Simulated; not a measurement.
A series of calculations on HfSi2

### Relaxation

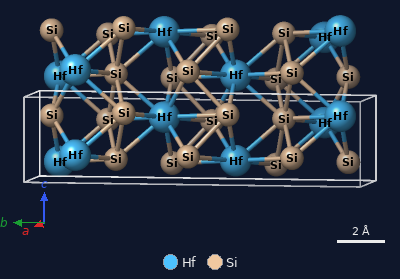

This is the input geometry for a relaxation of a crystal of HfSi2 (set up in Cmcm) (coarse preliminary run). The picture is a ball-and-stick view of the conventional cell (2 times the calculation's cell), repeated 1 × 1 × 2 with one cell outlined, seen from a free direction. Lengths and directions refer to the drawn axes.

All numbers below come from DFT PBE, scalar-relativistic, plane waves, PAW.

Input file:
```yaml
crystal:
  lattice:
    - [1.836, -7.285, 0.0]
    - [1.836, 7.285, 0.0]
    - [0.0, 0.0, 3.641]
  atoms:
    - { symbol: Hf, position: [0.894, 0.106, 0.75] }
    - { symbol: Hf, position: [0.106, 0.894, 0.25] }
    - { symbol: Si, position: [0.559, 0.441, 0.75] }
    - { symbol: Si, position: [0.441, 0.559, 0.25] }
    - { symbol: Si, position: [0.25, 0.75, 0.75] }
    - { symbol: Si, position: [0.75, 0.25, 0.25] }
basis:
  ecutwfc: 420
kpoints:
  mp_grid: { grid: [6, 6, 6] }
hamiltonian:
  xc: pbe
scf:
  occupations: { method: gaussian, width: 0.1 }
output:
  forces: true
  stress: true
  eigenvalues: true
relax:
  adjacent_minimum: "off"
  f_tol: 0.05
  max_steps: 80
  cell: { stress_tol: 0.5 }
```

Run as
```bash
dft run input.yaml --threads 4 --pin off --max-ram 9216MiB --backend cpu --events-out ev --progress --plain --runs-dir out
```

Question: What does the optimiser find from here?

Answer: The largest moves relative to the cell, 0.064 Å, are those of Si3 and Si4. Si4 goes along −b. By element the largest moves are Si 0.064 Å, Hf 0.016 Å. The volume changes by +1.0 %, with a 3.672 → 3.706 Å (+0.9 %), b 14.570 → 14.539 Å (−0.2 %), c 3.641 → 3.651 Å (+0.3 %). Near-neighbour distances that change, for instance: Si3–Si4 2.504 → 2.419 Å, Hf1–Si3 3.025 → 2.968 Å, Hf1–Si4 2.675 → 2.702 Å, Hf1–Si5 2.788 → 2.807 Å. The space group stays Cmcm (No. 63). The energy falls by 9.3 meV per atom in 3 accepted moves (4 points after the start). Largest force component left free by the constraints: 0.65 eV/Å at the start, 0.0071 eV/Å at the end. Pressure: 1.27 GPa at the start and 0.03 GPa at the end. At 1 point the geometry stayed and the basis and grid were re-selected for the new cell (energy shift of less than 0.05 meV per atom at most each time). The run took 36 s on 4 threads of Intel(R) Xeon(R) Processor @ 2.50GHz (Skylake/Cascade Lake) (shared host), peak memory 0.57 GiB.

The end point in the same view:

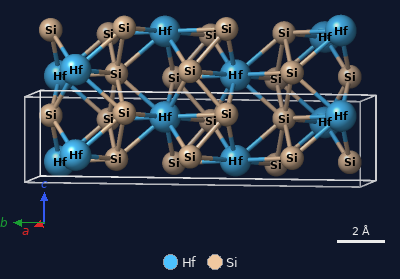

### Relaxation

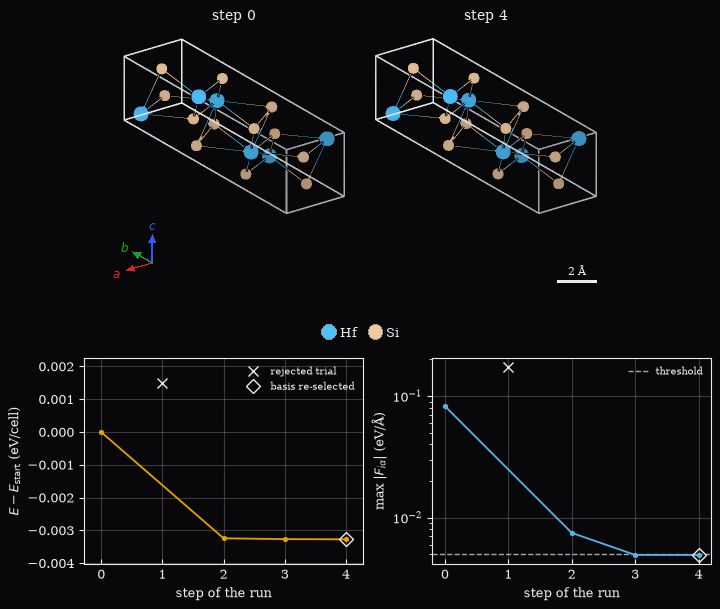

First and last geometry of a relaxation of solid HfSi$_{2}$ (set up in Cmcm), with the history of the run. Style: ball-and-stick. Shown: the conventional cell (2 times the calculation's cell), from a free direction. Lengths and directions refer to the drawn axes.

Method: DFT PBE, scalar-relativistic, plane waves, PAW. Settings: plane-wave cutoff 420 eV; k-point mesh 10 × 10 × 10; occupations gaussian; smearing width 0.1 eV; no spin polarisation; cell and atoms relaxed; force threshold 0.005 eV/Å; at most 80 steps.

### Did the run converge, and what did it change?

It converged. After 2 accepted moves (4 points after the start) the energy has fallen by 3.3 meV per cell of the calculation. Largest force component left free by the constraints: 0.083 eV/Å at the start, 0.0049 eV/Å at the end. Pressure: −0.16 GPa at the start and −0.02 GPa at the end. The line search rejected the trial step at point 1 of the run, counted from 0. At 1 point the geometry stayed and the basis and grid were re-selected for the new cell (energy shift of less than 0.05 meV per cell of the calculation at most each time). The largest moves relative to the cell, 0.009 Å, are those of Hf atoms. By element the largest moves are Hf 0.009 Å, Si 0.005 Å. The drawn cell changes at constant volume: a 3.706 → 3.683 Å (−0.6 %), b 14.539 → 14.592 Å (+0.4 %), c 3.651 → 3.660 Å (+0.2 %). Some distances before and after: Hf–Si 2.807 → 2.797 Å. The space group stays Cmcm (No. 63).

```
step  E − E(0), meV/atom  largest force component, eV/Å  pressure, GPa  volume, Å³/atom                      note
   0                0.00                         0.0826          -0.16           16.392                          
   1                0.25                         0.1727           0.08           16.393                  rejected
   2               -0.54                         0.0075          -0.07           16.393                          
   3               -0.54                         0.0049          -0.02           16.388                          
   4               -0.55                         0.0049          -0.02           16.388  same geometry, new basis
```

### Dynamics

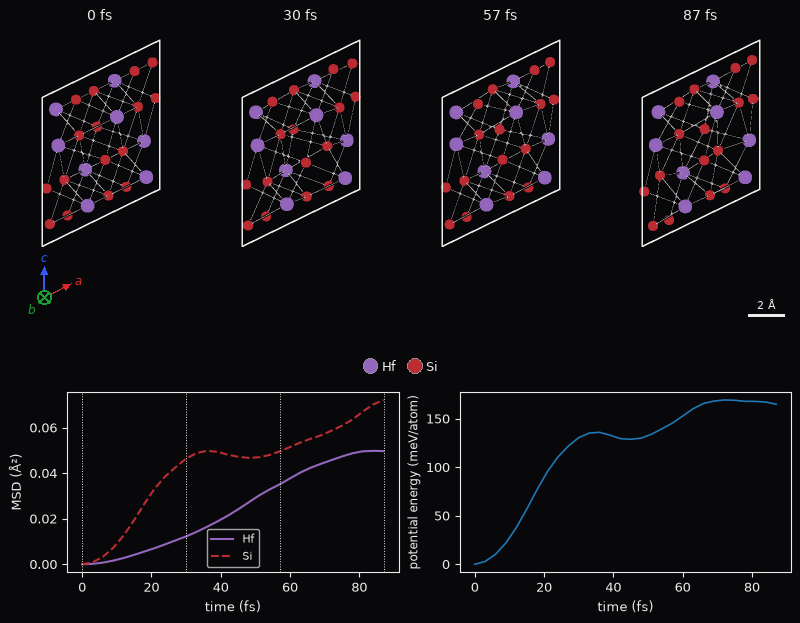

A Born-Oppenheimer molecular dynamics run of a 24-atom cell of HfSi₂ (set up in Cmcm), 87 fs long. It starts from the last geometry of an earlier run, with fresh velocities. Frames and the history of the run. A ball-and-stick model of the reduced simulation cell, seen along the b axis. Bonds to atoms that aren't drawn are left out. Lengths and directions refer to the drawn axes.

Level of theory: DFT PBE, scalar-relativistic, plane waves, PAW. Set-up: plane-wave cutoff 420 eV; k-point mesh 4 × 2 × 4; Fermi-Dirac smearing 0.103 eV; volume 1.06 times that of the reference cell; Langevin thermostat (NVT); set temperature 1200 K; time step 3 fs; friction 0.02 per fs.

Question: Describe the run.

Answer: Over the second half the temperature averages 1237 K (spread ±144 K). The potential energy still changes at the end, so equilibrium isn't shown. The potential energy in the second half lies on average 155 meV per atom above the first frame. The mean pressure there is −1.7 GPa. In the second half of the run the atoms are, in the root-mean-square, this far from where they began (common drift taken out): Si 0.24 Å, Hf 0.20 Å. The run lasts only 87 fs, too short to tell vibration from diffusion.

Limits of the set-up: the k-point mesh may be coarse for a cell with partly filled bands.

Cost: 24 min on 4 threads of Intel(R) Xeon(R) Processor @ 2.50GHz (Skylake/Cascade Lake), with other jobs on the host, peak memory 2.5 GiB.
